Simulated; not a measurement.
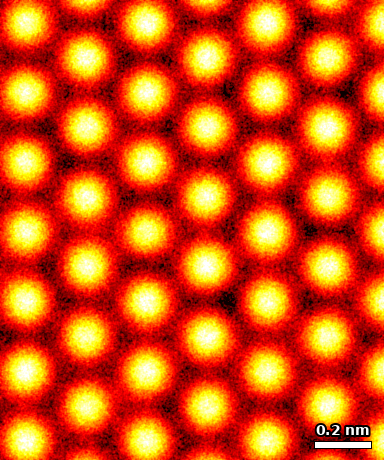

An image along [111] of one of the structures below (computed or model cells, partly hypothetical, each in its standard cell). Simulated as the projected potential of neutral atoms (B = 0.5 Å²) blurred by a 1.24 Å probe, the thin-sample limit of integrated differential phase contrast. The display is stretched by a gamma of 0.65; percentages refer to the linear signal. Shot noise and the speckle of an amorphous layer were added.

A. Ir
Space group P6/mmm (No. 191). a = 4.349 Å, b = 4.349 Å, c = 2.686 Å, α = 90.00°, β = 90.00°, γ = 120.00°
```json
{"atom": "Ir", "site": "1a", "symmetry": "6/mmm", "x": "0.0000", "y": "0.0000", "z": "0.0000"}
{"atom": "Ir", "site": "2d", "symmetry": "-6m2", "x": "0.3333", "y": "0.6667", "z": "0.5000"}
```

B. Ir
Space group Pm-3n (No. 223). a = 4.866 Å, b = 4.866 Å, c = 4.866 Å, α = 90.00°, β = 90.00°, γ = 90.00°
```tsv
atom	site	symmetry	x	y	z
Ir	2a	m-3.	0.0000	0.0000	0.0000
Ir	6c	-4m.2	0.2500	0.0000	0.5000
```

C. Ir
Space group Im-3m (No. 229). a = 3.112 Å, b = 3.112 Å, c = 3.112 Å, α = 90.00°, β = 90.00°, γ = 90.00°
```json
{"atom": "Ir", "site": "2a", "symmetry": "m-3m", "x": "0.0000", "y": "0.0000", "z": "0.0000"}
```

D. Ir
Space group Fm-3m (No. 225). a = 3.938 Å, b = 3.938 Å, c = 3.938 Å, α = 90.00°, β = 90.00°, γ = 90.00°
```tsv
atom	site	symmetry	x	y	z
Ir	4a	m-3m	0.0000	0.0000	0.0000
```

Which of them gives this image?

C, Ir. Along [111] the projected cells are A 2.29 × 3.94 Å, 107°; B 3.97 × 3.97 Å, 120°; C 2.54 × 2.54 Å, 120°; D 1.61 × 1.61 Å, 120°. The image repeats as C does.

Structure C: the end point of a relaxation with the program, DFT, PBE, plane waves (420 eV) with PAW, scalar-relativistic; the starting structure was generated, so it need not be a known form of this composition.

Run times: 4 timed runs behind this needed 6.9 to 94 s of wall time each, on 1 to 2 threads of Intel Xeon Platinum 8259CL (Skylake/Cascade Lake) or Intel Xeon Platinum 8488C (Sapphire Rapids), where recorded. Among them: PBE relaxation, 6.9 s on 2 threads. Launch command of the longest: `dft run input.yaml --threads 1 --pin off --max-ram 3584MiB --backend cpu --events-out ev --progress --plain --runs-dir out`. Some hosts were shared, and the program was a development build.
